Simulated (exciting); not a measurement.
This input was run:

```xml
<input>
  <title>BaS</title>
  <structure speciespath="./" tshift="false">
    <crystal scale="1">
      <basevect>0.000000000000 6.035312810524 6.035312810524</basevect>
      <basevect>6.035312810524 0.000000000000 6.035312810524</basevect>
      <basevect>6.035312810524 6.035312810524 0.000000000000</basevect>
    </crystal>
    <species speciesfile="Ba.xml" rmt="2.3">
      <atom coord="0.000000000000 0.000000000000 0.000000000000"/>
    </species>
    <species speciesfile="S.xml" rmt="1.9">
      <atom coord="0.500000000000 0.500000000000 0.500000000000"/>
    </species>
  </structure>
  <groundstate do="fromscratch" ngridk="7 7 7" rgkmax="7.5" gmaxvr="14" lmaxapw="10" lmaxmat="10" lmaxvr="8" xctype="LDA_PW" stype="Fermi Dirac" swidth="0.00183747" nempty="10" ValenceRelativity="iora*" epsengy="1e-05" epspot="1e-05" maxscl="60" outputlevel="normal"/>
  <properties>
    <bandstructure>
      <plot1d>
        <path steps="80">
          <point coord="0 0 0" label="G"/>
          <point coord="0.5 0 0.5" label="X"/>
          <point coord="0.5 0.25 0.75" label="W"/>
          <point coord="0.375 0.375 0.75" label="K"/>
          <point coord="0 0 0" label="G"/>
          <point coord="0.5 0.5 0.5" label="L"/>
          <point coord="0.625 0.25 0.625" label="U"/>
          <point coord="0.5 0.25 0.75" label="W"/>
          <point coord="0.5 0.5 0.5" label="L"/>
          <point coord="0.375 0.375 0.75" label="K" breakafter="true"/>
          <point coord="0.625 0.25 0.625" label="U"/>
          <point coord="0.5 0 0.5" label="X"/>
        </path>
      </plot1d>
    </bandstructure>
    <dos nwdos="300" winddos="-0.6 0.5" inttype="tetra" ngrdos="100" nsmdos="1" lmirep="true"/>
    <chargedensityplot>
      <plot3d>
        <box grid="23 23 23">
          <origin coord="0 0 0"/>
          <point coord="1 0 0"/>
          <point coord="0 1 0"/>
          <point coord="0 0 1"/>
        </box>
      </plot3d>
    </chargedensityplot>
    <elfplot>
      <plot3d>
        <box grid="23 23 23">
          <origin coord="0 0 0"/>
          <point coord="1 0 0"/>
          <point coord="0 1 0"/>
          <point coord="0 0 1"/>
        </box>
      </plot3d>
    </elfplot>
    <exccplot>
      <plot3d>
        <box grid="23 23 23">
          <origin coord="0 0 0"/>
          <point coord="1 0 0"/>
          <point coord="0 1 0"/>
          <point coord="0 0 1"/>
        </box>
      </plot3d>
    </exccplot>
  </properties>
</input>
```

System: rocksalt BaS, space group Fm-3m (No. 225), 2 atoms in the primitive cell.

exciting sodium; LDA, all-electron LAPW+lo, shipped species files, valence relativity iora*, no spin polarisation, no spin-orbit coupling, 7×7×7 k mesh, Fermi-Dirac smearing of 0.05 eV.

Predict the main features of the band structure and density of states. The path is Γ–X–W–K–Γ–L–U–W–L–K|U–X.

A semiconductor. The gap along this path is 2.01 eV and indirect, from the valence-band top at Γ to the conduction-band bottom at X; the smallest direct gap is 2.12 eV, at X. Three bands meet at the valence-band top at Γ: it is triply degenerate (spin aside). The top valence band spans 1.0 eV and the lowest conduction band 3.3 eV. The direct gaps are 2.12 eV at X, 3.38 eV at Γ and 6.37 eV at L.

Spin-orbit coupling is left out, which matters for Ba. LDA, GGA and most meta-GGA functionals understate gaps.

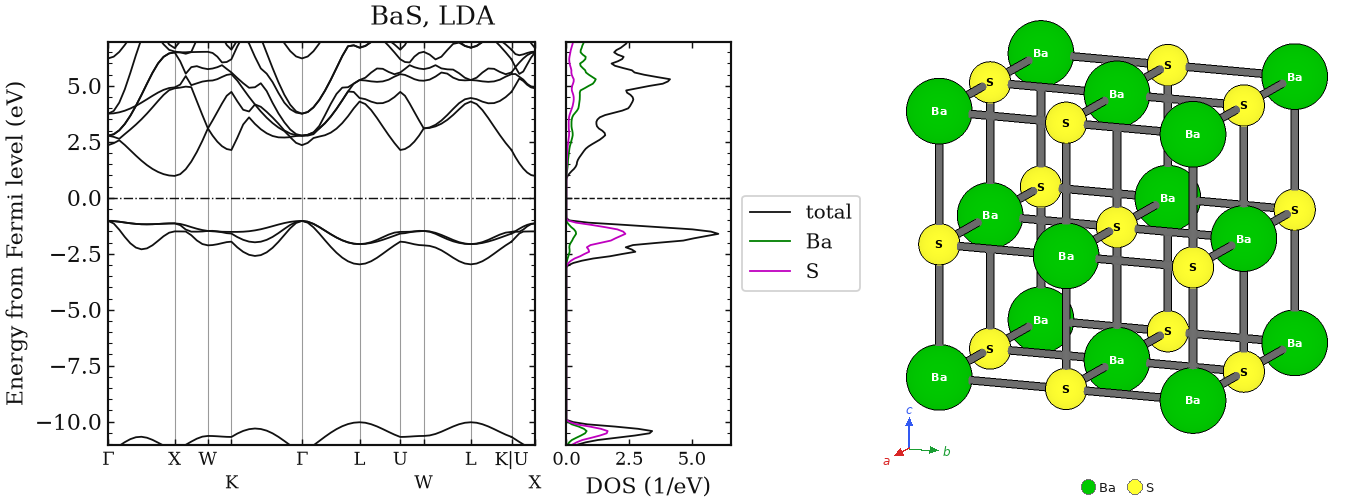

Band structure and density of states, beside the structure. Energies are counted from the Fermi level. The partial curves are projected inside the muffin-tin spheres; the rest of the total lies in parts that aren't drawn and between the spheres.

The LDA band structure behind this (2 atoms in its input) needed 2.4 min of wall time on one thread of Arm Neoverse V2. Launch command: `OMP_NUM_THREADS=1 exciting_smp`. The host was shared with other jobs.
